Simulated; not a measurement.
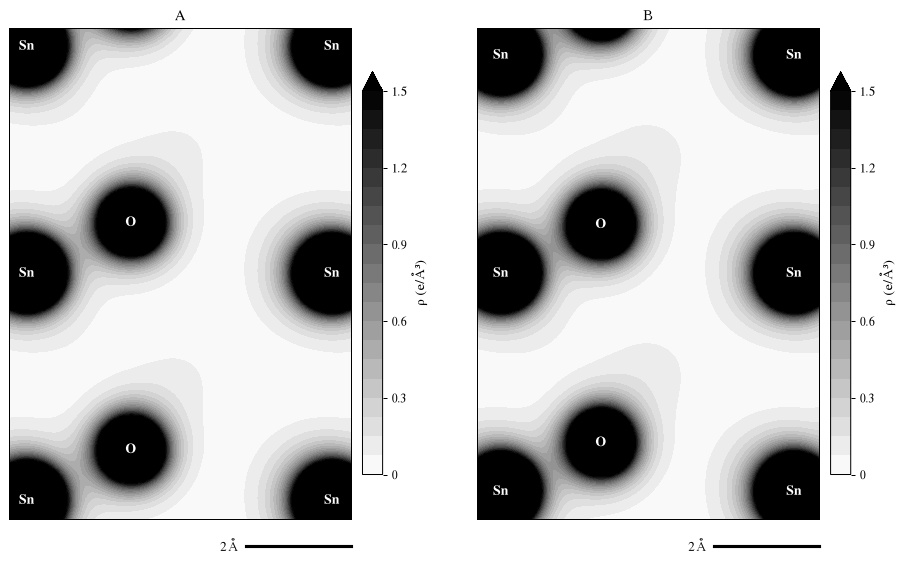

SnO. The valence pseudo-density of two cells that differ in size, on the (100) plane of each (indices in the axes of the calculation cell), at one length scale and on one colour scale: A has 21.3 Å³ an atom and B 18.9.

Theory: Kohn-Sham DFT of a periodic cell, LDA, built-in PAW.

In a PAW calculation such maps are meaningful between the atoms, not at the nuclei.

The larger cell:

```cif
data_structure
_symmetry_space_group_name_H-M 'P 1'
_symmetry_Int_Tables_number 1
_cell_length_a 3.4208
_cell_length_b 5.7854
_cell_length_c 4.3048
_cell_angle_alpha 90.000
_cell_angle_beta 90.000
_cell_angle_gamma 90.000
_cell_volume 85.19
loop_
_atom_site_label
_atom_site_type_symbol
_atom_site_fract_x
_atom_site_fract_y
_atom_site_fract_z
_atom_site_occupancy
Sn1 Sn 0.50000 0.76809 0.01314 1
Sn2 Sn 0.00000 0.23191 0.51314 1
O1 O 0.50000 0.10875 0.23686 1
O2 O 0.00000 0.89125 0.73686 1
```

The smaller cell: a = 3.287 Å, b = 5.558 Å, c = 4.136 Å, α = 90.00°, β = 90.00°, γ = 90.00°.

> What changes from the larger cell to the smaller?

From the larger cell to the smaller, the shortest Sn–O contact goes from 2.19 to 2.11 Å, and the density at its midpoint from 0.51 to 0.61 e/Å³; the pressure goes from −9 to −0.8 GPa; the Kohn–Sham gap goes from 1.5 eV to 1.4 eV.

Of two timed runs behind this (LDA single point; inputs of 4 atoms), the shorter took 4.4 s of wall time and the longer 5.6 s, on 2 threads of AMD EPYC 7R13 (Zen 3). Launch command: `dft run input.yaml --threads 2 --pin off --max-ram 5632MiB --backend cpu --events-out ev --progress --plain --runs-dir out`. The hosts were shared, so the times are rough. The program was a development build.
